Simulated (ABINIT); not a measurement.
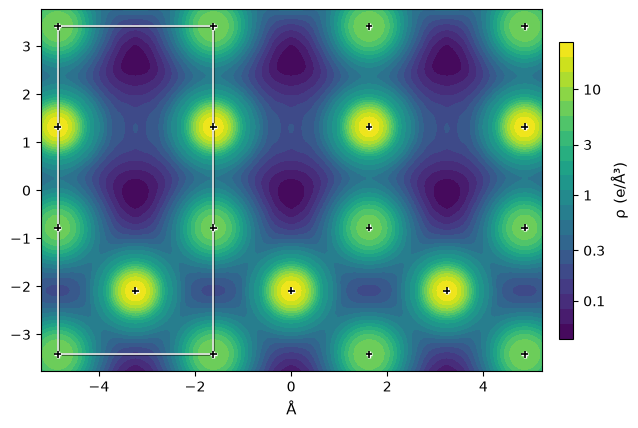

The valence charge density (pseudo) on a plane through atoms (crosses mark nuclei in the plane).

Level of theory: ABINIT 10.8.3, Kohn-Sham DFT of a periodic cell, LDA, JTH PAW LDA v2.0.

Candidates:
A. SnS, a = 6.53 Å, b = 6.53 Å, c = 6.53 Å, α = 90.00°, β = 90.00°, γ = 90.00°. Space group F-43m; a cell that goes back to a database of computed crystals (as listed there, or changed since), not necessarily the ambient phase; computed pressure about −3 GPa in this cell.
B. SnO2, a = 4.79 Å, b = 4.87 Å, c = 3.24 Å, α = 90.00°, β = 90.00°, γ = 90.00°. Space group Pnnm; a cell that goes back to a database of computed crystals (as listed there, or changed since), not necessarily the ambient phase; computed pressure about −12 GPa in this cell.
C. HfSeS, a = 3.70 Å, b = 3.70 Å, c = 6.28 Å, α = 90.00°, β = 90.00°, γ = 120.00°. Space group P3m1; a cell that goes back to a database of computed crystals (as listed there, or changed since), not necessarily the ambient phase; computed pressure about −4 GPa in this cell.

Question: Which system is this?

Answer: Candidate B: SnO2 on the (110) plane of the conventional cell, which holds Sn and O. Sn–O (2.09 Å): ρ is about 0.63 e/Å³ halfway.

Time and hardware: 3 timed runs behind this (LDA band structure; inputs of 2 to 6 atoms) took 1.7 to 8.5 min of wall time each, on one thread of various Arm Neoverse and Intel Xeon processors. Launch command: `abinit run.abi > log 2>&1`. The hosts were shared with other jobs.
